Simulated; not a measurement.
**A series of single points on GeSe**

System: GeSe (slab, 8 atoms in the cell).
Method: DFT PBE+D3(BJ), scalar-relativistic, plane waves, PAW, PAW set soft_1, no spin polarisation.

The 6 runs differ only in the geometry, by a shift of atoms along one path in a fixed cell. The shift s is measured from run 4: Ge5 moves along the Cartesian direction (0.00, 1.00, 0.00), and Se6, Se7 and Ge8 with it in fixed proportion. The structure derives from an entry of the Crystallography Open Database.

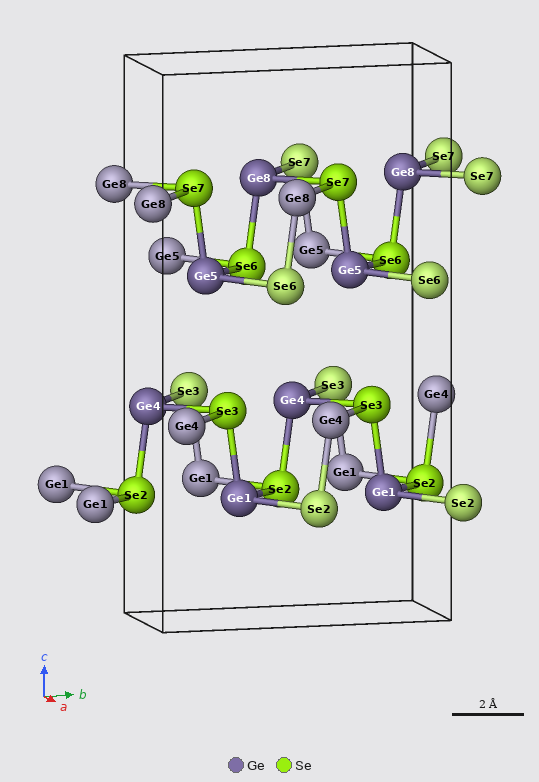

Figure 1. The structure of run 4 (ball-and-stick view of the 1 × 2 repeat of the cell, with the vacuum cut short, seen slightly off an axis; neighbours outside the cell are drawn fainter; atoms are numbered from 1 in the order of the input).

## Input of run 4
```yaml
crystal:
  lattice:
    - [3.9628572741, 0.0, 0.0]
    - [0.0, 4.2334888656, 0.0]
    - [0.0, 0.0, 22.7020379072]
  atoms:
    - { symbol: Ge, position: [0.75, 0.5989649146, 0.2021365043] }
    - { symbol: Se, position: [0.25, 0.0174857244, 0.1982200901] }
    - { symbol: Se, position: [0.75, 0.5174857244, 0.3127921371] }
    - { symbol: Ge, position: [0.25, 0.0989649146, 0.308875723] }
    - { symbol: Ge, position: [1.625, 1.3989649146, 0.4801300033] }
    - { symbol: Se, position: [1.125, 0.8174857244, 0.4762135892] }
    - { symbol: Se, position: [1.625, 1.3174857244, 0.5907856362] }
    - { symbol: Ge, position: [1.125, 0.8989649146, 0.586869222] }
basis:
  ecutwfc: 420
kpoints:
  mp_grid: { grid: [7, 6, 1] }
hamiltonian:
  xc: pbe
  pseudopotentials: { kind: paw, paw: { folder: soft_1 } }
  dispersion: d3bj
scf:
  occupations: { method: gaussian, width: 0.05 }
output:
  forces: true
  eigenvalues: true
efield:
  axis: 3
  dipole_correction: true
  ramp_width: 0.04
```

Command:
```bash
dft run input.yaml --threads 2 --pin off --max-ram 6144MiB --backend cpu --events-out ev --progress --plain --runs-dir out
```

Run 2 differs from it as follows:
```diff
-    - { symbol: Ge, position: [1.625, 1.3989649146, 0.4801300033] }
-    - { symbol: Se, position: [1.125, 0.8174857244, 0.4762135892] }
-    - { symbol: Se, position: [1.625, 1.3174857244, 0.5907856362] }
-    - { symbol: Ge, position: [1.125, 0.8989649146, 0.586869222] }
+    - { symbol: Ge, position: [1.625, 1.1989649146, 0.4801300033] }
+    - { symbol: Se, position: [1.125, 0.6174857244, 0.4762135892] }
+    - { symbol: Se, position: [1.625, 1.1174857244, 0.5907856362] }
+    - { symbol: Ge, position: [1.125, 0.6989649146, 0.586869222] }
```

## Results, with one run withheld

| run | shift s of Ge5 (Å) | free energy per atom, from the lowest run given (meV) | gap on the mesh (eV) | force along the path (eV/Å) |
| --- | --- | --- | --- | --- |
| 1 | −1.2700 | 3.45 | 1.24 | 0.000 |
| 2 | −0.8467 | ? | ? | ? |
| 3 | −0.4233 | 2.27 | 1.23 | 0.019 |
| 4 | 0.0000 | 1.20 | 1.23 | 0.020 |
| 5 | 0.4233 | 0.34 | 1.24 | 0.012 |
| 6 | 0.8467 | 0.00 | 1.25 | 0.000 |

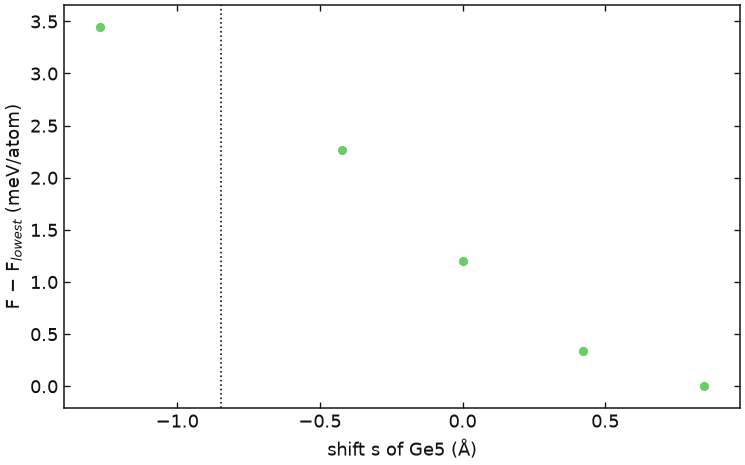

Figure 2. Free energy per atom of the runs given; the dotted line marks run 2.

What should run 2 give?

A cubic polynomial in the coordinate, fitted to the 5 runs given, misses them by at most 0.01 meV per atom. With x = s + 0.0847, it reads F = 1.4181 − 2.4941 x + 0.296 x² + 0.80451 x³ (meV per atom). At run 2 it gives 3.13 meV per atom, and the run itself gives 3.13. The slope of the fit gives a force −dF/ds of 0.012 eV/Å along the path (summed over the atoms that move), and the printed forces give 0.012 eV/Å. The fit has its minimum at s = 0.8166 Å.

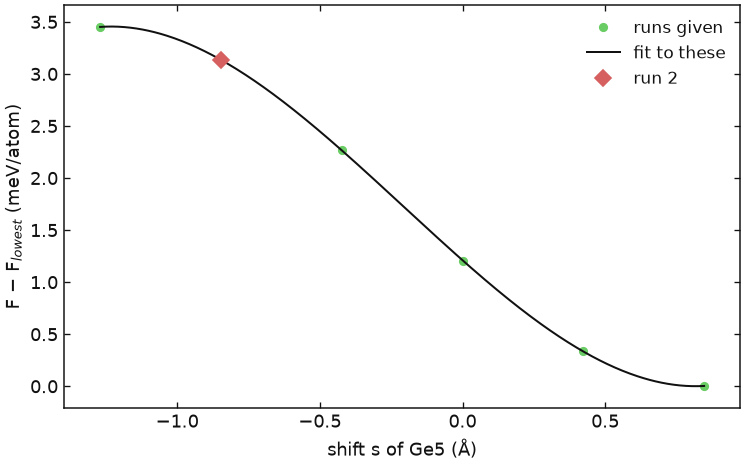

Figure 3. The fit and the withheld run.

## Output, shortened to warnings, some set-up lines, iterations and results (run 2)
```
WARN: dispersion: an atom stands within reach of a switch of its C6 between two reference coordination numbers of its element: through that C6 alone, e_disp changes by 0.025 eV or more while the distances to its neighbours run over a stretch of 0.05 Å that contains this geometry (sites counted from 0 in the run's list of atoms or, in a supercell that it derives, in that cell's: here a list of 8) …
Basis set: ecut = 420 eV, 7421 PW (Γ), exchange–correlation on 54×60×320 points (8 copies of the dense FFT grid, shifted against one another)
Symmetry: 1 space group operations
k-points: 22 of 42 (time reversal used)
Initial density: superposition of atomic densities (neutral atoms: chi_scale 0, normalization atom)
[...]
SCF iter   1: F=—  HF=-39060.609747 eV  |F-HF|=—  |Δ(HF+E_count)|=         —  Δρ=1.79e-2  dr2=1.87e0  ethr=1.55e-3  p=-0.000 e·Å  D=-4.04e-6 V/Å  ΔV_dip=0.00 eV  …
SCF iter   2: F=—  HF=-39060.193900 eV  |F-HF|=—  |Δ(HF+E_count)|=   4.16e-1  Δρ=8.52e-3  dr2=2.55e-1  ethr=1.55e-3  p=-0.003 e·Å  D=-1.39e-3 V/Å  ΔV_dip=0.03 eV  …
SCF iter   3: F=—  HF=-39060.176173 eV  |F-HF|=—  |Δ(HF+E_count)|=   1.77e-2  Δρ=3.37e-3  dr2=6.94e-2  ethr=2.13e-4  p=-0.001 e·Å  D=-2.43e-4 V/Å  ΔV_dip=0.01 eV  …
SCF iter   4: F=—  HF=-39060.181857 eV  |F-HF|=—  |Δ(HF+E_count)|=   5.68e-3  Δρ=1.54e-3  dr2=7.16e-2  ethr=5.78e-5  p=-0.006 e·Å  D=-3.02e-3 V/Å  ΔV_dip=0.07 eV  …
SCF iter   5: F=—  HF=-39060.176575 eV  |F-HF|=—  |Δ(HF+E_count)|=   5.28e-3  Δρ=5.88e-4  dr2=4.11e-3  ethr=5.78e-5  p=-0.002 e·Å  D=-8.09e-4 V/Å  ΔV_dip=0.02 eV  …
SCF iter   6: F=—  HF=-39060.176957 eV  |F-HF|=—  |Δ(HF+E_count)|=   3.82e-4  Δρ=2.19e-4  dr2=2.37e-4  ethr=3.42e-6  p=-0.003 e·Å  D=-1.60e-3 V/Å  ΔV_dip=0.04 eV  …
SCF iter   7: F=—  HF=-39060.177183 eV  |F-HF|=—  |Δ(HF+E_count)|=   2.26e-4  Δρ=1.03e-4  dr2=2.89e-4  ethr=1.97e-7  p=-0.000 e·Å  D=-1.63e-4 V/Å  ΔV_dip=0.00 eV  …
SCF iter   8: F=—  HF=-39060.177150 eV  |F-HF|=—  |Δ(HF+E_count)|=   3.37e-5  Δρ=3.75e-5  dr2=2.56e-5  ethr=1.97e-7  p=-0.004 e·Å  D=-1.71e-3 V/Å  ΔV_dip=0.04 eV  …
SCF iter   9: F=—  HF=-39060.177143 eV  |F-HF|=—  |Δ(HF+E_count)|=   6.47e-6  Δρ=1.53e-5  dr2=8.35e-7  ethr=2.14e-8  p=-0.003 e·Å  D=-1.39e-3 V/Å  ΔV_dip=0.03 eV  …
SCF iter  10: F=-39060.177144 eV  HF=-39060.177144 eV  |F-HF|=1.00e-7  |Δ(HF+E_count)|=   8.73e-7  Δρ=5.00e-6  dr2=9.77e-8  ethr=8.33e-11  p=-0.003 e·Å  D=-1.36e-3 V/Å  …
SCF 1 converged in 10 iterations: F = -39060.177144 eV  dr2 = 9.77e-8
SCF converged after 10 iterations
Free energy (F): -39060.177144 eV
Harris-Foulkes:  -39060.177144 eV  (|F-HF|=1.00e-7)
Internal energy: -39060.177144 eV  (E = F + TS)
E sigma→0 (E₀):  -39060.177144 eV
Fermi energy:    2.210668 eV
Dipole field:    D = -0.001310 V/Å  (p = -0.002757 e·Å, saw-weighted, corrected)
Work function:   Φ+ = 4.0424 eV   Φ− = 4.0127 eV
Levels:          The Fermi level and band energies are counted from a zero that moves with the ramp; work functions are not
--- Per-component energies (eV) ---
  E_band       = -2903.404539
  E_kinetic    = 803.662328
  E_local      = -87782.667583  (includes V_loc(G=0)·N_el)
  E_nonlocal   = -567.802545
  E_hartree    = 43567.091035
  E_xc         = -627.125436
  E_vxc        = -620.262056  (∫ρ·V_xc dr)
  E_paw        = -16546.548817  (= ΣΔE_a)
  E_vpaw       = -1870.504990  (= ΣTr[D̂ρ^β])
  E_aug_tail   = -0.001493  (compensation charges beyond the density's cutoff)
  E_efield     = 0.000002  (sawtooth field / dipole correction)
  E_vefield    = 0.000004  (∫n·V_field dr)
  E_ewald      = 22095.419729
  E_disp       = -2.204363  (pairwise vdW)
  E_smearing   = -0.000000  (= −TS)
  E_closure    = -0.000000  (closes the sum)
  Σ components = -39060.177144   (vs F -39060.177144, Δ=0.00e0)
--- Forces (eV/Å), atoms counted from 1 ---
  atom   1  Ge    -0.00163424     0.00344566    -0.00119150
  atom   2  Se    -0.00698380    -0.01361035    -0.00620979
  atom   3  Se    -0.00940047     0.00657754     0.07935805
  atom   4  Ge    -0.00016149    -0.00836513     0.14914677
  atom   5  Ge     0.00463049     0.01937000    -0.14383932
  atom   6  Se     0.00652239     0.00184528    -0.07125592
  atom   7  Se     0.00487989    -0.00529033    -0.00066623
  atom   8  Ge     0.00214904    -0.00398486    -0.00536694
  max |Σ_I F_I| component: 2.49e-5 eV/Å
```

Run times: 6 timed runs behind this (PBE+D3(BJ) single point; inputs of 8 atoms) needed 11 to 12 s of wall time each (median 11 s), on 2 threads of AMD EPYC 9R45 (Zen 5). The hosts were shared with other jobs. The program was a development build.
